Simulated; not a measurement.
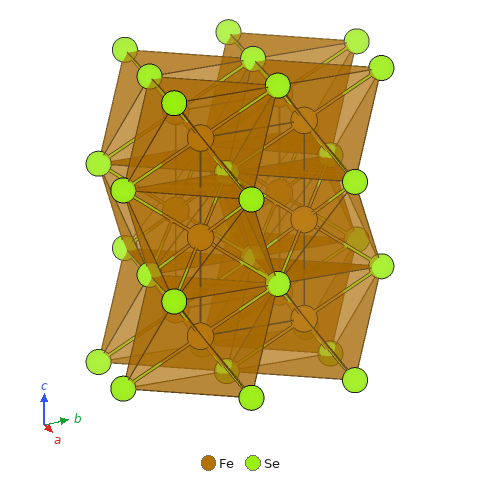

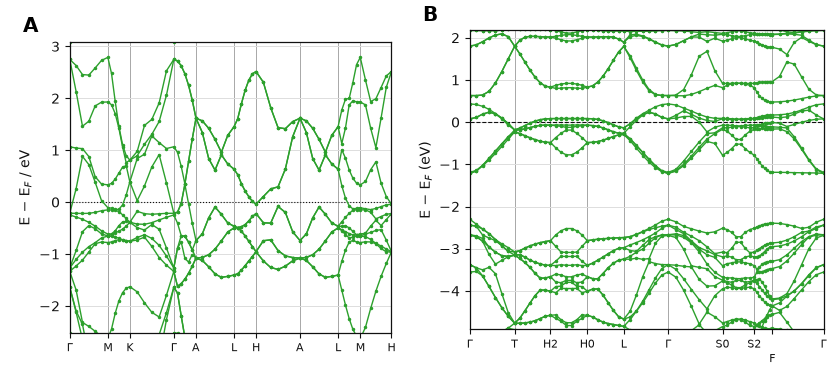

The first picture shows a structure, the second two computed band structures of different materials (energies from the Fermi level, put mid-gap where there is a gap). The structure was calculated with DFT with PBEsol, PAW plane waves, no spin polarisation.

Question: Which plot belongs to the structure shown?

Answer: A. The structure is FeSe, space group P6_3/mmc (No. 194), 4 atoms in the cell, a structure borrowed from another compound, and the calculation gives a metal. The other plot: B is LaMnO₃, space group R-3c (No. 167), 10 atoms in the cell, a database entry, rescaled (PBE, no spin polarisation, metal).

Cost: of two timed runs behind this (inputs of 4 to 10 atoms), the shorter took 87 s of wall time and the longer 2.6 min, on one thread (processor not recorded). The program was a development build.
